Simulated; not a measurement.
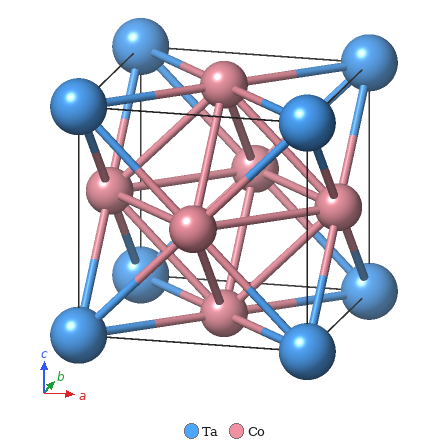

System: TaCo₃, space group Pm-3m (No. 221). The picture shows the conventional cell.

The given structure:
```
CELL_PARAMETERS angstrom
3.58901 0.00000 0.00000
0.00000 3.58901 0.00000
0.00000 0.00000 3.58901
ATOMIC_POSITIONS crystal
Ta 0.00000 0.00000 0.00000
Co 0.00000 0.50000 0.50000
Co 0.50000 0.00000 0.50000
Co 0.50000 0.50000 0.00000
```

One of the inputs:
```
crystal:
  lattice:
    - [3.5527583282, 0.0, 0.0]
    - [0.0, 3.5527583282, 0.0]
    - [0.0, 0.0, 3.5527583282]
  atoms:
    - { symbol: Ta, position: [0.0, 0.0, 0.0] }
    - { symbol: Co, position: [0.0, 0.5, 0.5] }
    - { symbol: Co, position: [0.5, 0.0, 0.5] }
    - { symbol: Co, position: [0.5, 0.5, 0.0] }
basis:
  ecutwfc: 420
kpoints:
  mp_grid: { grid: [12, 12, 12] }
hamiltonian:
  xc: pbesol
scf:
  occupations: { method: gaussian, width: 0.1 }
output:
  forces: true
  stress: true
  eigenvalues: true
```

Launched with:
```bash
dft run input.yaml --threads 1 --pin off --max-ram 2560MiB --backend cpu --events-out ev --progress --plain --runs-dir out
```

How it was computed, with an electronic-structure code: third-order Birch-Murnaghan fit to density functional energies at scaled volumes of the given relaxed cell, shape and atoms relaxed at each volume (as far as symmetry leaves them free); energies count from the fitted minimum; plane waves with PAW datasets, Γ-centred k mesh. Level: PBEsol, no spin polarisation.

```tsv
setting	value
wave cutoff	420 eV
k mesh	12×12×12
occupations	Gaussian
smearing width	0.1 eV
```

What does the calculation give for the energy above the minimum and pressure against volume? The volume takes the values 10.171, 10.517, 10.864, 11.211, 11.558, 11.904, 12.251, 12.713 Å³/atom.

A third-order Birch–Murnaghan fit gives V0 = 11.55 Å³/atom, B0 = 273 GPa and B′ = 4.4. The energy above the minimum is 178.1 meV/atom at volume 10.171 Å³/atom and 83.5 meV/atom at 12.713 Å³/atom; the lowest computed point is at volume 11.558 Å³/atom (0.0 meV/atom), in a single well. The pressure falls from 46.32 GPa at volume 10.171 Å³/atom to −21.08 GPa at 12.713 Å³/atom, and changes sign near 11.56 Å³/atom. The solid is metallic at every point.

```json
{"volume (Å³/atom)": "10.171", "energy above the minimum (meV/atom)": "178.1", "pressure (GPa)": "46.32"}
{"volume (Å³/atom)": "10.517", "energy above the minimum (meV/atom)": "94.1", "pressure (GPa)": "31.73"}
{"volume (Å³/atom)": "10.864", "energy above the minimum (meV/atom)": "39.3", "pressure (GPa)": "19.37"}
{"volume (Å³/atom)": "11.211", "energy above the minimum (meV/atom)": "9.2", "pressure (GPa)": "8.88"}
{"volume (Å³/atom)": "11.558", "energy above the minimum (meV/atom)": "0.0", "pressure (GPa)": "-0.02"}
{"volume (Å³/atom)": "11.904", "energy above the minimum (meV/atom)": "8.6", "pressure (GPa)": "-7.58"}
{"volume (Å³/atom)": "12.251", "energy above the minimum (meV/atom)": "32.3", "pressure (GPa)": "-14.01"}
{"volume (Å³/atom)": "12.713", "energy above the minimum (meV/atom)": "83.5", "pressure (GPa)": "-21.08"}
```

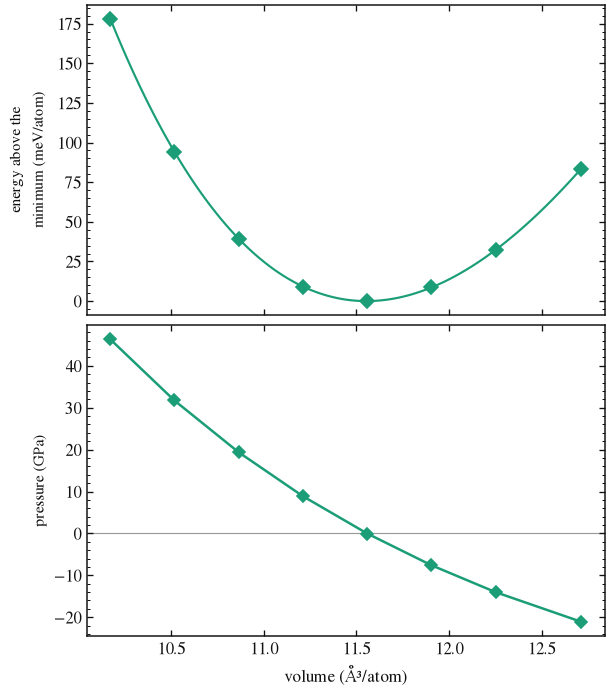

Keep in mind: no spin polarisation, a magnetic state may lie lower.

Wall times with 4 atoms in the input, where recorded: PBEsol single point (7 runs), 11 to 20 s each; PBEsol cell relaxation, 41 s. They ran on one thread of Arm Neoverse N1. Each time covers all that its run computed. The hosts were shared, so the times are rough. The program was a development build.
